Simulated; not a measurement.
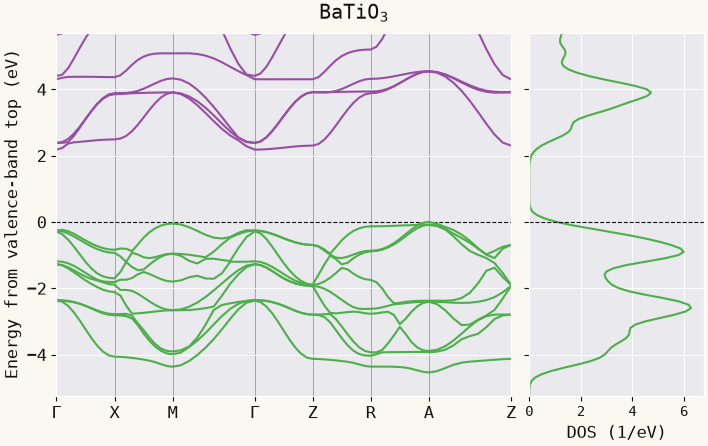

Band structure and density of states. Energies are counted from the top of the valence band. The path runs straight from each named point to the next. The DOS curve is built from the levels of the k mesh with Gaussians 0.55 eV wide, which also blur the band edges; ripples of that width can come from the mesh.

**What lattice type does the k path imply?**

A primitive tetragonal lattice: the path Γ–X–M–Γ–Z–R–A–Z runs through the special points of its Brillouin zone.

Structure: BaTiO3, space group P4mm (No. 99), 5 atoms in the cell; a = 4.000 Å, c = 4.018 Å (tetragonal axes).

r2SCAN, all-electron LAPW, no spin polarisation, no spin-orbit coupling, 7×7×7 k mesh, Fermi-Dirac smearing of 0.05 eV.

**What does the band structure say about the gap?**

A semiconductor. The gap along this path is 2.18 eV and indirect, from the valence-band top at A to the conduction-band bottom at Γ; the smallest direct gap is 2.44 eV, at Γ. At M the top valence band lies only 0.05 eV lower.

**What are the direct gaps at Z, Γ and M?**

The direct gaps are 3.00 eV at Z, 2.44 eV at Γ and 3.95 eV at M.

**How much do the top valence band and the lowest conduction band disperse along the path?**

The top valence band spans 1.0 eV and the lowest conduction band 2.4 eV.

LDA, GGA and most meta-GGA functionals understate gaps.

Time and hardware: the r2SCAN band structure behind this (5 atoms in its input) needed 32 s of wall time on 4 threads of Arm Neoverse V2, with a peak memory of 0.68 GiB. Launch command: `dft run input.yaml --threads 4 --pin off --max-ram 12288MiB --backend cpu --events-out ev --progress --plain --runs-dir out`. The host was shared, so the time is rough. The program was a development build.
